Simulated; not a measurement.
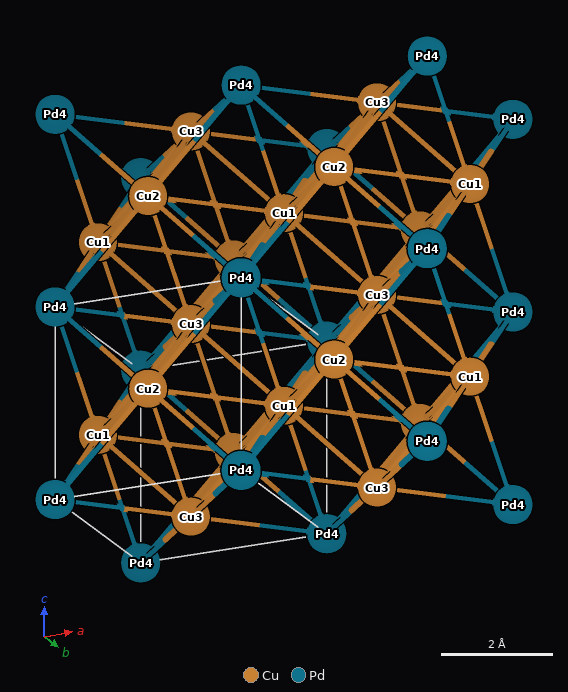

Reference structure: a symmetric starting cell of Cu₃Pd. The picture is a ball-and-stick view of the cell of the calculation, repeated 2 × 1 × 2 with one cell outlined, seen from a free direction.

All numbers below come from DFT r2SCAN, scalar-relativistic, plane waves, PAW. Settings: plane-wave cutoff 500 eV; k-point mesh 12 × 12 × 12; occupations gaussian; smearing width 0.1 eV; no spin polarisation.

The variant: All lengths are scaled by −1.8 % (volume −5.4 %), the atoms keeping their fractional coordinates. No relaxation follows. The starting cell wasn't computed here and needn't be at equilibrium, so the pressure needn't be due to the change alone.

Q: Predict the response.

A: The pressure is 2.7 GPa (not all of it need come from the change, since the unchanged cell can be under pressure at this level too). All forces vanish by symmetry. Among the bonded contacts that change: Cu–Pd 2.632 → 2.583 Å, Cu–Cu 2.632 → 2.583 Å. The space group stays Pm-3m (No. 221).

The changed structure in the same view:

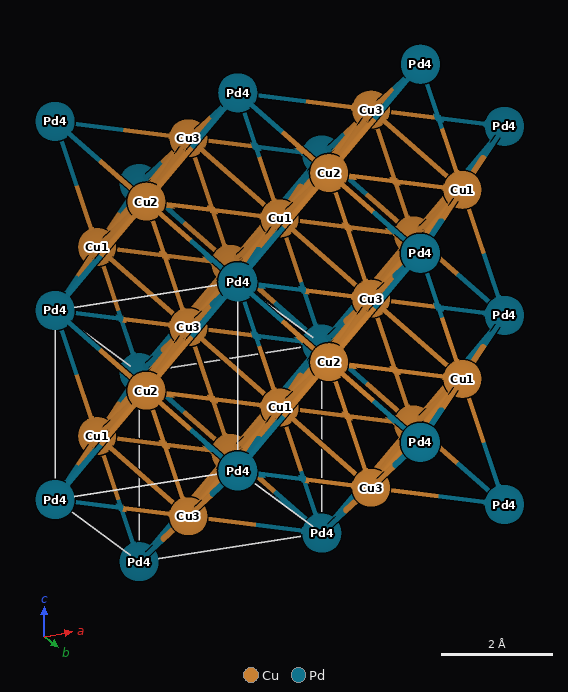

Cost: the r2SCAN single point behind this (4 atoms in its input) needed 56 s on one thread (processor not recorded). The command was `dft run input.yaml --threads 1 --pin off --max-ram 1331MiB --backend cpu --events-out ev --progress --plain --runs-dir out`. The program was a development build.
